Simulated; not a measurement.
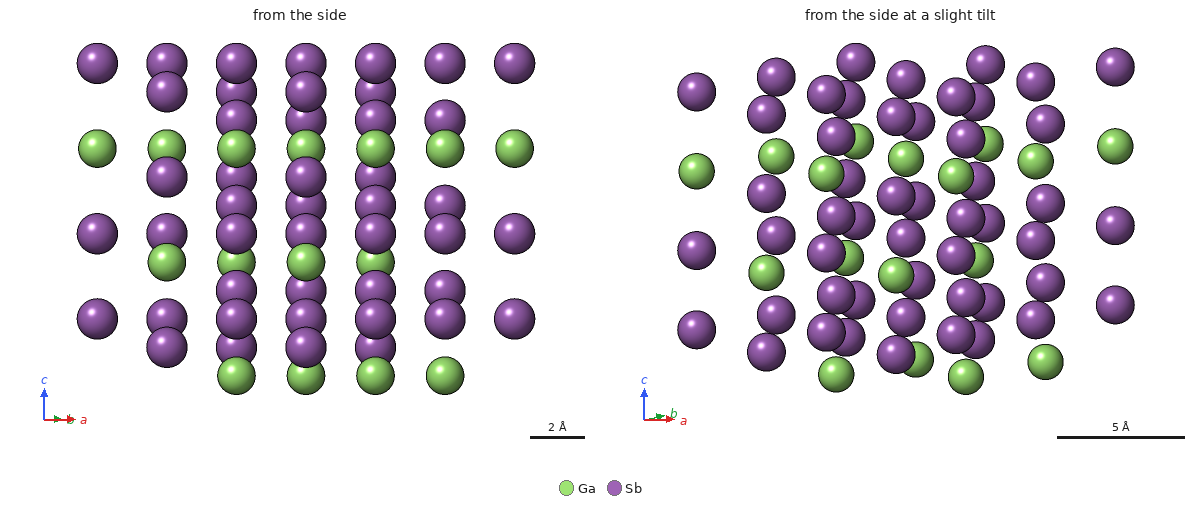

A spheres-only picture of a periodic slab, seen from the side and from the side at a slight tilt. The surface normal points up in side views; the vacuum is left out. 2×2 cells are drawn in the plane, with atoms at the edges repeated.

The cell holds 3 Ga, 9 Sb.

**Are the two faces alike, and what ends them?**

The top face ends in Sb, the bottom face in Ga. The faces differ, so the slab can carry a dipole.

**Read the thickness off the scale bar.**

About 12 Å from the lowest to the highest atom.

**State the number of planes and their content from above.**

Twelve planes: Sb / Sb / Sb / Ga / Sb / Sb / Sb / Ga / Sb / Sb / Sb / Ga.

Starting structure: a structure listed in the Materials Project. The crystal was then opened or pressed together across a cut. It went into a calculation with the program.

At this level of theory the run's own cell isn't at rest (forces up to 0.7 eV/Å), so its distances can differ from those at equilibrium, the more so the softer the solid.

Run time: a run of the PBE+D3(BJ) single point behind this (12 atoms in its input) took 2.8 min on 2 threads of Arm Neoverse V1, with a peak memory of 1.9 GiB. The host was shared with other jobs. The program was a development build.
